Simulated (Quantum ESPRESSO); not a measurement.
System: WS₂, space group R3m, 3 atoms in the primitive cell; unstrained, a = 3.158 Å, c = 18.490 Å (hexagonal axes). The cell is sheared in the xy plane (tensor component εxy = 0.5 times the value listed). The atoms are relaxed in each cell. Points keep the names of the unstrained cell; those that the strain makes unlike carry their reduced coordinates. Computed with Quantum ESPRESSO: PBEsol, GBRV 1.5 PBEsol, no spin polarisation, no spin-orbit coupling, 6×6×6 k mesh, 762 eV cutoff.

At 0 % the lowest conduction levels at the points plotted lie 2.20 eV (Γ), 2.24 eV (F (½ ½ 0)), 2.24 eV (F (0 ½ ½)) and 0.99 eV (the mesh minimum) above the valence top at Z.

How does each level move from −4 % to +4 %?

Γ goes from 2.10 through a maximum of 2.20 eV near 0 % to 2.10 eV, F (½ ½ 0) goes from 2.12 through a maximum of 2.24 eV near 0 % to 2.12 eV, F (0 ½ ½) falls by 0.08 eV and the mesh minimum stays within 0.01 eV. Unstrained, the F points are equivalent. At −4 % the lowest conduction level is 2.12 eV at F (½ ½ 0), 2.19 eV at F (½ 0 ½) and 2.27 eV at F (0 ½ ½) above the valence top, a splitting of 0.15 eV, which isn't proportional to the strain.

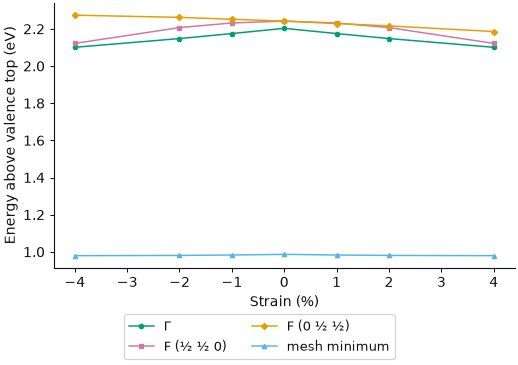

Lowest conduction level at each named k point, counted from the valence-band top at Z, and the lowest one over the whole k mesh (the mesh minimum, which lies off these points).

| strain | Γ (eV) | F (½ ½ 0) (eV) | F (0 ½ ½) (eV) | mesh minimum (eV) |
| --- | --- | --- | --- | --- |
| −4 % | 2.10 | 2.12 | 2.27 | 0.98 |
| −2 % | 2.15 | 2.21 | 2.26 | 0.98 |
| −1 % | 2.18 | 2.23 | 2.25 | 0.98 |
| 0 % | 2.20 | 2.24 | 2.24 | 0.99 |
| +1 % | 2.18 | 2.23 | 2.23 | 0.98 |
| +2 % | 2.15 | 2.21 | 2.22 | 0.98 |
| +4 % | 2.10 | 2.12 | 2.19 | 0.98 |

Spin-orbit coupling is left out, which matters for W. LDA, GGA and most meta-GGA functionals understate gaps. Most measured crystals of this composition in the Crystallography Open Database have another space group (No. 194).

Cost: 7 timed runs behind this (PBEsol relaxation; inputs of 3 atoms) took 70 s to 3.1 min of wall time each (median 2.9 min), on 2 MPI ranks of AMD EPYC 9R45 (Zen 5). Launch command: `OMP_NUM_THREADS=1 mpirun -n 2 pw.x -nk 2 -in pw.in > pw.out`. The hosts were shared with other jobs. The version of Quantum ESPRESSO was 7.5.
